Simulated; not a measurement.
Consider ScF$_{3}$.

```
CELL_PARAMETERS angstrom
4.06248 0.00000 0.00000
0.00000 4.06248 0.00000
0.00000 0.00000 4.06248
ATOMIC_POSITIONS crystal
Sc 0.00000 0.00000 0.00000
F 0.50000 0.00000 0.00000
F 0.00000 0.50000 0.00000
F 0.00000 0.00000 0.50000
```

Space group Pm-3m.

All numbers below come from DFT HSE06, scalar-relativistic, plane waves, PAW.

Q: What will maps of the valence pseudo-density and electron localisation function show?

A: Sc–F (2.03 Å): ρ is about 0.51 e/Å³ halfway; the ELF peaks at about 0.80 in the valence shell of F, 0.6 Å from its nucleus, and drops to about 0.10 between the two atoms (no localised pair shows between them).

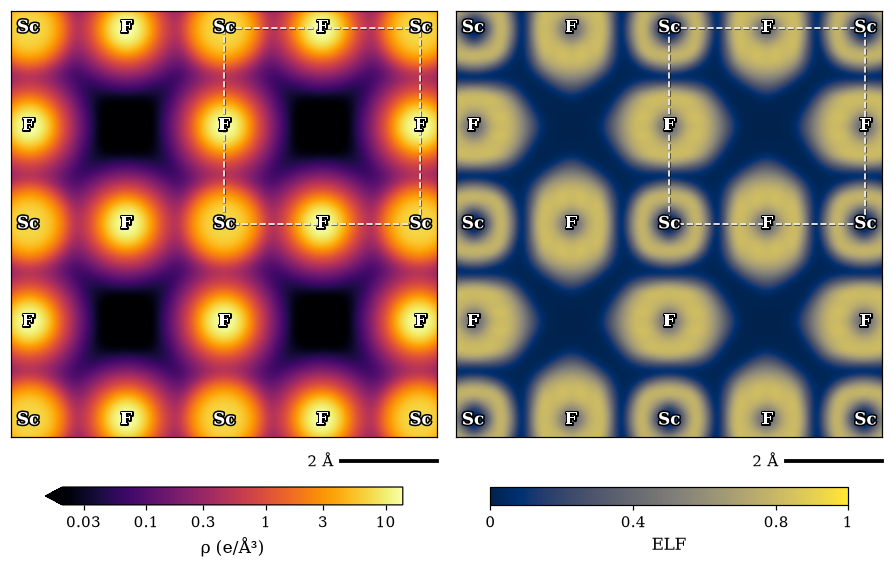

Computed valence pseudo-density and electron localisation function on the (100) plane of the conventional cell, in this order. 

Core electrons are frozen (PAW), and the valence fields are smoothed inside the atomic spheres.

The HSE06 single point behind this (4 atoms in its input) needed 3.2 min (wall time) on 2 threads of Arm Neoverse N1. The host was shared with other jobs. The program was a development build.
